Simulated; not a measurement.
**Geometry relaxation of GeSi$_{53}$ (part 1 of 3)**

- system: GeSi$_{53}$ (defect cell, 54 atoms in the cell)
- method: DFT PBE, scalar-relativistic, plane waves, PAW, no spin polarisation

The structure derives from a Materials Project entry. It belongs to a series of runs on one base structure; here: Ge_Si, charge +0, atoms relaxed at the host's cell.

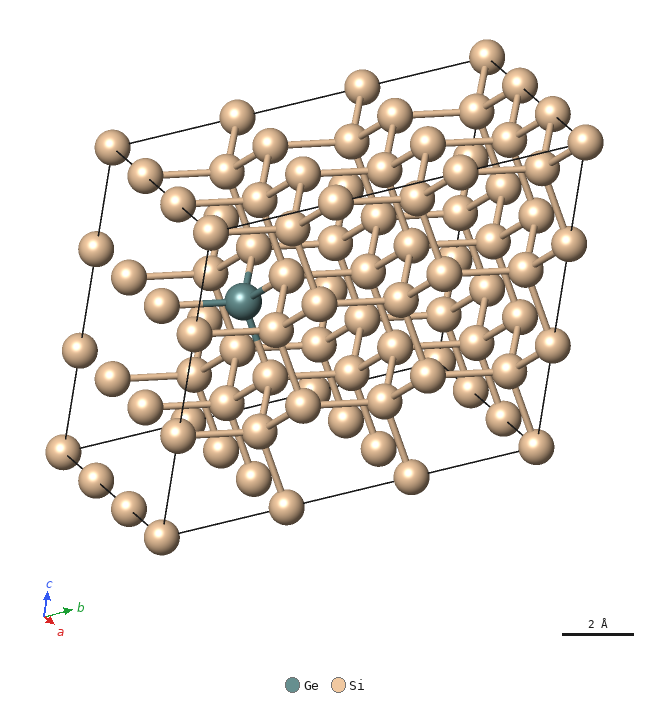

*The input geometry (ball-and-stick view of the cell of the calculation, seen slightly off an axis). An atom can appear more than once, as a periodic image.*

**Key numbers**

- outcome: converged
- electrons treated: 226
- free energy: −37992.2132 eV
- Fermi energy: 6.437 eV
- gap on the k-point mesh: 0.70 eV
- final volume: 1104.81 Å³
- largest force (length of the vector) at the end: 0.008 eV/Å
- hardware: 8 threads of AMD EPYC (Zen 3), 189 GiB of memory available, shared host
- wall time: 52 s (CPU time 5.8 min)
- peak memory: 3.3 GiB

**Input**
```yaml
crystal:
  lattice:
    - [0.0, 8.2051404892, -8.2051404892]
    - [8.2051404892, 8.2051404892, 0.0]
    - [8.2051404892, 0.0, -8.2051404892]
  atoms:
    - { symbol: Ge, position: [0.5833333333, 0.25, 0.5833333333] }
    - { symbol: Si, position: [0.5833333333, 0.5833333333, 0.5833333333] }
    - { symbol: Si, position: [0.5833333333, 0.9166666667, 0.5833333333] }
    - { symbol: Si, position: [0.25, 0.25, 0.5833333333] }
    - { symbol: Si, position: [0.25, 0.5833333333, 0.5833333333] }
    - { symbol: Si, position: [0.25, 0.9166666667, 0.5833333333] }
    - { symbol: Si, position: [0.9166666667, 0.25, 0.5833333333] }
    - { symbol: Si, position: [0.9166666667, 0.5833333333, 0.5833333333] }
    - { symbol: Si, position: [0.9166666667, 0.9166666667, 0.5833333333] }
    - { symbol: Si, position: [0.5833333333, 0.25, 0.25] }
    - { symbol: Si, position: [0.5833333333, 0.5833333333, 0.25] }
    - { symbol: Si, position: [0.5833333333, 0.9166666667, 0.25] }
    - { symbol: Si, position: [0.25, 0.25, 0.25] }
    - { symbol: Si, position: [0.25, 0.5833333333, 0.25] }
    - { symbol: Si, position: [0.25, 0.9166666667, 0.25] }
    - { symbol: Si, position: [0.9166666667, 0.25, 0.25] }
    - { symbol: Si, position: [0.9166666667, 0.5833333333, 0.25] }
    - { symbol: Si, position: [0.9166666667, 0.9166666667, 0.25] }
    - { symbol: Si, position: [0.5833333333, 0.25, 0.9166666667] }
    - { symbol: Si, position: [0.5833333333, 0.5833333333, 0.9166666667] }
    - { symbol: Si, position: [0.5833333333, 0.9166666667, 0.9166666667] }
    - { symbol: Si, position: [0.25, 0.25, 0.9166666667] }
    - { symbol: Si, position: [0.25, 0.5833333333, 0.9166666667] }
    - { symbol: Si, position: [0.25, 0.9166666667, 0.9166666667] }
    - { symbol: Si, position: [0.9166666667, 0.25, 0.9166666667] }
    - { symbol: Si, position: [0.9166666667, 0.5833333333, 0.9166666667] }
    - { symbol: Si, position: [0.9166666667, 0.9166666667, 0.9166666667] }
    - { symbol: Si, position: [0.6666666667, 0.3333333333, 0.6666666667] }
    - { symbol: Si, position: [0.6666666667, 0.6666666667, 0.6666666667] }
    - { symbol: Si, position: [0.6666666667, 0.0, 0.6666666667] }
    - { symbol: Si, position: [0.3333333333, 0.3333333333, 0.6666666667] }
    - { symbol: Si, position: [0.3333333333, 0.6666666667, 0.6666666667] }
    - { symbol: Si, position: [0.3333333333, 1.0, 0.6666666667] }
    - { symbol: Si, position: [1.0, 0.3333333333, 0.6666666667] }
    - { symbol: Si, position: [1.0, 0.6666666667, 0.6666666667] }
    - { symbol: Si, position: [1.0, 0.0, 0.6666666667] }
    - { symbol: Si, position: [0.6666666667, 0.3333333333, 0.3333333333] }
    - { symbol: Si, position: [0.6666666667, 0.6666666667, 0.3333333333] }
    - { symbol: Si, position: [0.6666666667, 1.0, 0.3333333333] }
    - { symbol: Si, position: [0.3333333333, 0.3333333333, 0.3333333333] }
    - { symbol: Si, position: [0.3333333333, 0.6666666667, 0.3333333333] }
    - { symbol: Si, position: [0.3333333333, 0.0, 0.3333333333] }
    - { symbol: Si, position: [1.0, 0.3333333333, 0.3333333333] }
    - { symbol: Si, position: [1.0, 0.6666666667, 0.3333333333] }
    - { symbol: Si, position: [1.0, 0.0, 0.3333333333] }
    - { symbol: Si, position: [0.6666666667, 0.3333333333, 1.0] }
    - { symbol: Si, position: [0.6666666667, 0.6666666667, 1.0] }
    - { symbol: Si, position: [0.6666666667, 0.0, 1.0] }
    - { symbol: Si, position: [0.3333333333, 0.3333333333, 1.0] }
    - { symbol: Si, position: [0.3333333333, 0.6666666667, 1.0] }
    - { symbol: Si, position: [0.3333333333, 0.0, 1.0] }
    - { symbol: Si, position: [1.0, 0.3333333333, 1.0] }
    - { symbol: Si, position: [1.0, 0.6666666667, 1.0] }
    - { symbol: Si, position: [1.0, 0.0, 1.0] }
  host:
    lattice:
      - [0.0, 2.7350468297, 2.7350468297]
      - [2.7350468297, 0.0, 2.7350468297]
      - [2.7350468297, 2.7350468297, 0.0]
    atoms:
      - { symbol: Si, position: [0.25, 0.25, 0.25] }
      - { symbol: Si, position: [0.0, 0.0, 0.0] }
basis:
  ecutwfc: 420
  xc_grid: 2
kpoints:
  mp_grid: { grid: [2, 2, 2], shift: [0.0, 0.0, 0.0] }
hamiltonian:
  xc: pbe
scf:
  occupations: { method: gaussian, width: 0.02 }
output:
  forces: true
  stress: false
  eigenvalues: true
  charged_corrections: { defect_position: [0.58333333, 0.25, 0.58333333] }
  write_density: true
  write_potential: true
  elf: true
  volumetric_format: npy
relax:
  adjacent_minimum: "off"
  f_tol: 0.03
  max_steps: 40
```

Launched with:
```bash
dft run input.yaml --threads 8 --pin off --max-ram 16384MiB --backend cpu --events-out ev --progress --plain --runs-dir out
```

**Log**
```
Engine: dft, x86_64-unknown-linux-gnu
Pseudopotentials: kind: paw
Pseudopotential: Ge, paw, valence charge 14, recommended cutoff 420 eV (normal), Ge.paw
Pseudopotential: Si, paw, valence charge 4, recommended cutoff 420 eV (normal), Si.paw
Functional definition: PBE
  parameter kappa = 0.804
  parameter beta = 0.06672455060314922
  exchange = pbe_x(kappa = kappa, mu = beta*pi^2/3)
  correlation = pbe_c(beta = beta)
Crystal: 54 atoms, lattice volume = 1104.811 Å³
Basis set: ecut = 420 eV, 21595 PW (Γ), exchange–correlation on 160×160×160 points (8 copies of the dense FFT grid, shifted against one another)
Bands: 167, of which v1, the nominal top of the filled ones, is band 113 counted from 1 (112 counted from 0)
Symmetry: 24 space group operations
Space group: F-43m (ITA 216), of the structure as read, at distance tolerance 1.0e-4 Å
k-points: 3 of 8
Non-local potential: Ge, projectors of the file, l = 0: 2, l = 1: 2, l = 2: 3, l = 3: 1
Non-local potential: Si, projectors of the file, l = 0: 2, l = 1: 2, l = 2: 2
PAW form: soft (Blöchl's): semilocal exchange-correlation on the pseudo side does not see the compensation charge
PAW one-centre angular grid: Ge, 590 points (default); XC on 64 Gauss nodes
PAW one-centre angular grid: Si, 110 points (default); XC on 64 Gauss nodes
Initial density: superposition of atomic densities (neutral atoms: chi_scale 0, normalization atom), corrected by the library's trained network
Initial wavefunctions: pseudopotential atomic-orbital guess
Functional: x = pbe(κ = 0.804, μ = 0.2195149727645171), c = pbe(β = 0.06672455060314922)
SCF iter   1: F=—  HF=-37992.171710 eV  |F-HF|=—  |Δ(HF+E_count)|=         —  Δρ=9.66e-4  dr2=7.48e-3  ethr=1.77e-3  ⟨swp⟩=6.0  Hψ=2275  notcnv=0  defer=44
preconditioner: auto → Resta (q_TF=auto, 2.094 Å⁻¹)  ε∞=5.4  [insulator: Δε(μ)=0.717 eV  Ē_g=7.840 eV  σ=0.020 eV  W_gap=1.00  n_scr=168 (ndim 8)  ℏωp=16.4 eV  f_vac=0.000  D(μ)=0.00/eV (n_scr^D=0)  ε∞_Penn≈5.4]
SCF iter   2: F=—  HF=-37992.177856 eV  |F-HF|=—  |Δ(HF+E_count)|=   6.15e-3  Δρ=5.00e-4  dr2=1.63e-3  ethr=3.31e-6  ⟨swp⟩=2.7  Hψ=931  notcnv=0  defer=105
SCF iter   3: F=—  HF=-37992.179213 eV  |F-HF|=—  |Δ(HF+E_count)|=   1.36e-3  Δρ=1.66e-4  dr2=2.02e-4  ethr=7.19e-7  ⟨swp⟩=2.0  Hψ=695  notcnv=0  defer=105
SCF iter   4: F=—  HF=-37992.179135 eV  |F-HF|=—  |Δ(HF+E_count)|=   7.84e-5  Δρ=5.78e-5  dr2=2.61e-5  ethr=8.93e-8  ⟨swp⟩=2.0  Hψ=692  notcnv=0  defer=105
iter 5 did not close the SCF: its close was put off for the readings that it lacked (scf_convergence_deferred on its scf_iter line)
SCF iter   5: F=-37992.179146 eV  HF=-37992.179146 eV  |F-HF|=4.19e-7  |Δ(HF+E_count)|=   1.08e-5  Δρ=1.18e-5  dr2=1.81e-6  ethr=1.15e-8  ⟨swp⟩=2.7  Hψ=643  notcnv=0  defer=105
SCF iter   6: F=-37992.179146 eV  HF=-37992.179146 eV  |F-HF|=1.11e-8  |Δ(HF+E_count)|=   7.00e-7  Δρ=3.82e-6  dr2=1.99e-7  ethr=7.99e-10  ⟨swp⟩=18.0  Hψ=4418  notcnv=0
SCF 1 converged in 6 iterations: F = -37992.179146 eV  dr2 = 1.99e-7
  greatest PAW one-centre occupation: 0.998 electrons in one spin orbital (limit 2), on the Ge atom at site 0 (counted from 0), in its partial waves of l = 2
relax step   1: F+E_penalty+E_count = -37992.17914649 eV  Δ(F+E_penalty+E_count) = +0.000e0 eV  max|allowed force component| = 2.735e-1 eV/Å  Δτ_max = 0.0000 Å  (6 SCF iters, dr2 threshold 2.25e-5 eV, accepted)
Initial density: handed on by an earlier stage of this run
Initial wavefunctions: those handed on with the density
iter 1 solved again at ethr=3.55e-6 eV; its pass at ethr=3.10e-3 eV (dr2=8.02e-3 eV) is discarded
SCF iter   1: F=—  HF=-37992.212827 eV  |F-HF|=—  |Δ(HF+E_count)|=         —  Δρ=8.62e-4  dr2=9.30e-3  ethr=3.55e-6  ⟨swp⟩=2.0  Hψ=1514  notcnv=0  defer=145
preconditioner: auto → Resta (q_TF=auto, 2.094 Å⁻¹)  ε∞=5.4  [insulator: Δε(μ)=0.704 eV  Ē_g=7.835 eV  σ=0.020 eV  W_gap=1.00  n_scr=168 (ndim 8)  ℏωp=16.4 eV  f_vac=0.000  D(μ)=0.00/eV (n_scr^D=0)  ε∞_Penn≈5.4]
SCF iter   2: F=—  HF=-37992.211678 eV  |F-HF|=—  |Δ(HF+E_count)|=   1.15e-3  Δρ=4.64e-4  dr2=2.23e-3  ethr=3.55e-6  ⟨swp⟩=2.0  Hψ=594  notcnv=0  defer=145
SCF iter   3: F=—  HF=-37992.211795 eV  |F-HF|=—  |Δ(HF+E_count)|=   1.17e-4  Δρ=9.13e-5  dr2=1.02e-4  ethr=9.86e-7  ⟨swp⟩=2.0  Hψ=695  notcnv=0  defer=145
SCF iter   4: F=—  HF=-37992.211798 eV  |F-HF|=—  |Δ(HF+E_count)|=   2.46e-6  Δρ=3.00e-5  dr2=1.17e-5  ethr=4.53e-8  ⟨swp⟩=2.0  Hψ=695  notcnv=0  defer=145
SCF iter   5: F=-37992.211793 eV  HF=-37992.211792 eV  |F-HF|=7.66e-7  |Δ(HF+E_count)|=   5.79e-6  Δρ=1.06e-5  dr2=1.75e-6  ethr=2.07e-9  ⟨swp⟩=18.3  Hψ=5142  notcnv=0
SCF 2 converged in 5 iterations: F = -37992.211793 eV  dr2 = 1.75e-6
relax step   2: F+E_penalty+E_count = -37992.21179252 eV  Δ(F+E_penalty+E_count) = -3.265e-2 eV  max|allowed force component| = 4.678e-2 eV/Å  Δτ_max = 0.0341 Å  (5 SCF iters, dr2 threshold 4.67e-6 eV, accepted)
SCF iter   1: F=—  HF=-37992.212971 eV  |F-HF|=—  |Δ(HF+E_count)|=         —  Δρ=1.90e-4  dr2=5.82e-4  ethr=1.87e-6  ⟨swp⟩=2.3  Hψ=943  notcnv=0  defer=145
preconditioner: auto → Resta (q_TF=auto, 2.094 Å⁻¹)  ε∞=5.4  [insulator: Δε(μ)=0.703 eV  Ē_g=7.834 eV  σ=0.020 eV  W_gap=1.00  n_scr=168 (ndim 8)  ℏωp=16.4 eV  f_vac=0.000  D(μ)=0.00/eV (n_scr^D=0)  ε∞_Penn≈5.4]
SCF iter   2: F=—  HF=-37992.212873 eV  |F-HF|=—  |Δ(HF+E_count)|=   9.76e-5  Δρ=9.70e-5  dr2=1.06e-4  ethr=2.58e-7  ⟨swp⟩=1.3  Hψ=582  notcnv=0  defer=145
SCF iter   3: F=—  HF=-37992.212863 eV  |F-HF|=—  |Δ(HF+E_count)|=   1.05e-5  Δρ=2.29e-5  dr2=5.82e-6  ethr=4.67e-8  ⟨swp⟩=2.0  Hψ=695  notcnv=0  defer=145
SCF iter   4: F=—  HF=-37992.213199 eV  |F-HF|=—  |Δ(HF+E_count)|=   3.36e-4  Δρ=7.94e-6  dr2=7.15e-7  ethr=2.58e-9  ⟨swp⟩=2.0  Hψ=695  notcnv=0  defer=145
SCF iter   5: F=-37992.213199 eV  HF=-37992.213199 eV  |F-HF|=2.73e-8  |Δ(HF+E_count)|=   4.75e-7  Δρ=2.06e-6  dr2=6.66e-8  ethr=4.42e-11  ⟨swp⟩=16.3  Hψ=4375  notcnv=0
SCF 3 converged in 5 iterations: F = -37992.213199 eV  dr2 = 6.66e-8
relax step   3: F+E_penalty+E_count = -37992.21319857 eV  Δ(F+E_penalty+E_count) = -1.406e-3 eV  max|allowed force component| = 4.874e-3 eV/Å  Δτ_max = 0.0035 Å  (5 SCF iters, accepted)
```

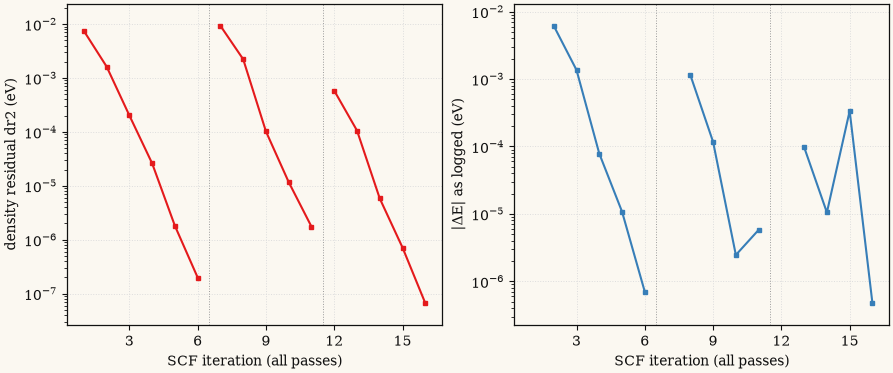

*Convergence of the self-consistent field: density residual dr2 and size of the energy change against the SCF iteration. The dotted lines part the SCF passes of the relaxation: geometry steps, rejected trials and re-solves on a re-selected basis.*

The passes take 6, 5 and 5 iterations.

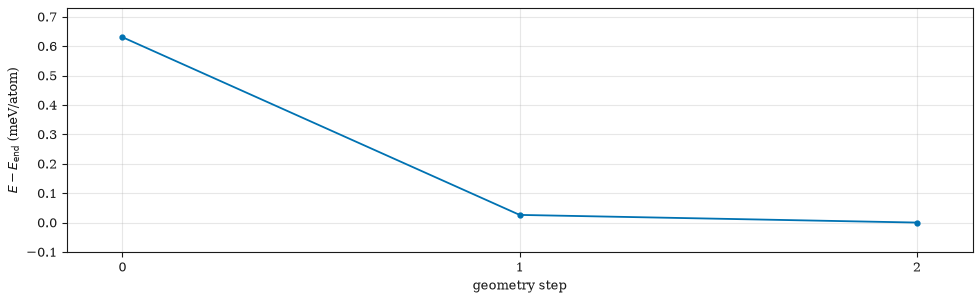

*Progress of the relaxation, step by step (the first geometry is step 0 here and step 1 in the log).*

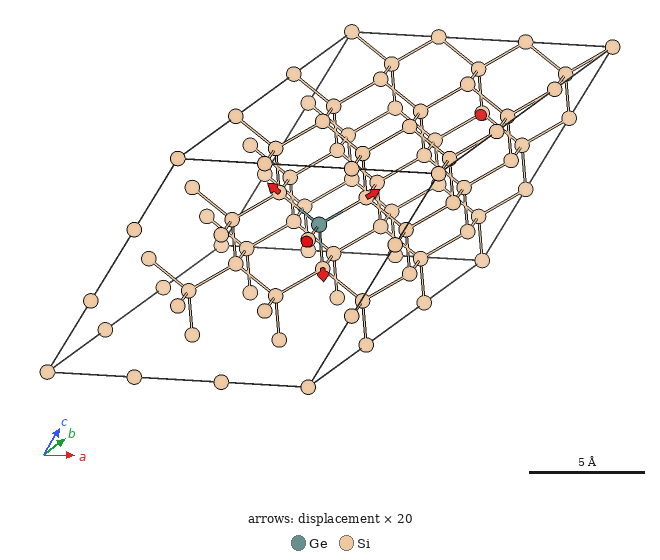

*The starting structure with the displacements as red arrows, magnified 20 times (ball-and-stick view of the cell of the calculation, seen at an oblique angle).*

The largest moves, 0.037 Å, are those of Si28, Si30, Si31 and Si37. Ge stays in place. The cell doesn't change. Among the contacts that change: Ge1–Si28 2.369 → 2.405 Å, Si10–Si37 2.369 → 2.361 Å. The energy falls by 0.6 meV per atom in 2 geometry steps. The largest force component goes from 0.27 to 0.0049 eV/Å. (Atoms are counted from 1 in the order of the input.)

```
SCF converged after 5 iterations
Free energy (F): -37992.213199 eV
Harris-Foulkes:  -37992.213199 eV  (|F-HF|=2.73e-8)
Internal energy: -37992.213199 eV  (E = F + TS)
E sigma→0 (E₀):  -37992.213199 eV
Fermi energy:    6.436990 eV
--- Per-component energies (eV) ---
  E_band       = 50.792521
  E_kinetic    = 2239.557872
  E_local      = -4839.730950  (includes V_loc(G=0)·N_el)
  E_nonlocal   = 1790.329287
  E_hartree    = 1920.209308
  E_xc         = -2994.674007
  E_vxc        = -2534.458759  (∫ρ·V_xc dr)
  E_paw        = -29197.775477  (= ΣΔE_a)
  E_vpaw       = -445.326328  (= ΣTr[D̂ρ^β])
  E_aug_tail   = 0.000573  (compensation charges beyond the density's cutoff)
  E_ewald      = -6910.129805
  E_smearing   = -0.000000  (= −TS)
  E_closure    = 0.000000  (closes the sum)
  Σ components = -37992.213199   (vs F -37992.213199, Δ=0.00e0)
```
